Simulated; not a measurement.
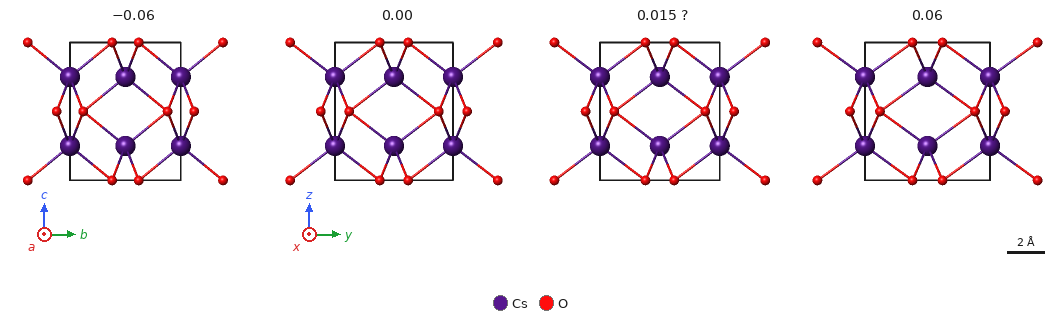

A scan of crystalline CsO (Immm): the cell is strained along y alone, with the atoms kept at their fractional coordinates. x, y and z are the Cartesian axes of the input. The picture is a ball-and-stick view of the conventional cell (2 times the calculation's cell), seen along the a axis. Lengths and directions refer to the drawn axes.

All numbers below come from DFT LDA, scalar-relativistic, plane waves, PAW. Settings: plane-wave cutoff 420 eV; k-point mesh 8 × 8 × 8; occupations gaussian; smearing width 0.05 eV; no spin polarisation. Energies (free energies at the smearing named) are counted from the cell as listed in its source, which wasn't relaxed.

```tsv
strain	E − E(ref) (meV/atom)
−0.060	−25.8
−0.030	−20.3
0.000	0.0
0.015	?
0.045	50.4
0.060	71.1
```

Q: Fill in the missing row.

A: A straight line between the two neighbours gives 16.8 meV/atom. A cubic through the four nearest rows (−0.030, 0.000, 0.045, 0.060) gives, with Lagrange weights, (−0.1000)(−20.3) + (0.7500)(0.0) + (0.6000)(50.4) + (−0.2500)(71.1) = 14.5 meV/atom. The calculation gives 14.5 meV/atom, so the cubic is right to the digits shown and the straight line 2.3 meV/atom too high, as the curve bends upwards here.

The whole profile:

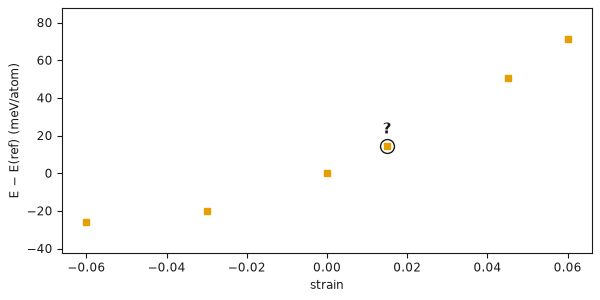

Run times: 6 of the runs behind this (LDA single point; inputs of 4 atoms) took 13 to 15 s of wall time each (median 14 s), on one thread of Arm Neoverse V2 (where recorded). Launch command of the longest: `dft run input.yaml --threads 1 --pin off --max-ram 1228MiB --backend cpu --events-out ev --progress --plain --runs-dir out`. Some hosts were shared, and the program was a development build.
